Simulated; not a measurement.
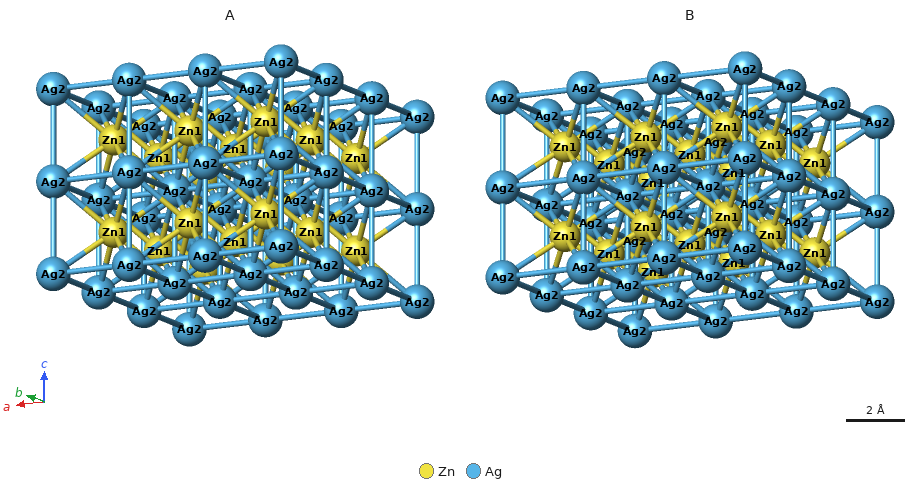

Two geometries of solid ZnAg (set up in Pm-3m): one is the relaxed structure, the other was perturbed away from it. Style: ball-and-stick. Shown: the cell of the calculation, repeated 3 × 3 × 2 with one cell outlined, from a free direction.

Level of theory: DFT PBE, scalar-relativistic, plane waves, PAW. (plane-wave cutoff 420 eV; k-point mesh 14 × 14 × 14; occupations gaussian; smearing width 0.1 eV; no spin polarisation)

Question: Which one is perturbed?

Answer: Structure A is the perturbed one. Uniaxial strain along a, −6.0 %, is applied. The b and c axes and the atoms are relaxed. It costs 6.1 meV per atom. Pressure: 0.0 GPa before, 0.6 GPa after. The principal stresses (compression positive) are 1.7 GPa along a and none across it. Cell: a 3.182 → 2.991 Å (−6.0 %), b = c 3.182 → 3.277 Å (+3.0 %). Volume −0.3 %. The atoms keep their places relative to the cell (all moves are under 0.005 Å). Among the bonded contacts that change: Ag–Ag 3.182 → 2.991 to 3.277 Å. The space group (tolerance 0.01 Å) goes from Pm-3m (No. 221) to P4/mmm (No. 123).

Wall time of the runs with 2 atoms in the input, where recorded: PBE single point, 3.8 s; PBE cell relaxation, 34 s. They ran on one thread (processor not recorded). This isn't a like-for-like benchmark. The program was a development build.
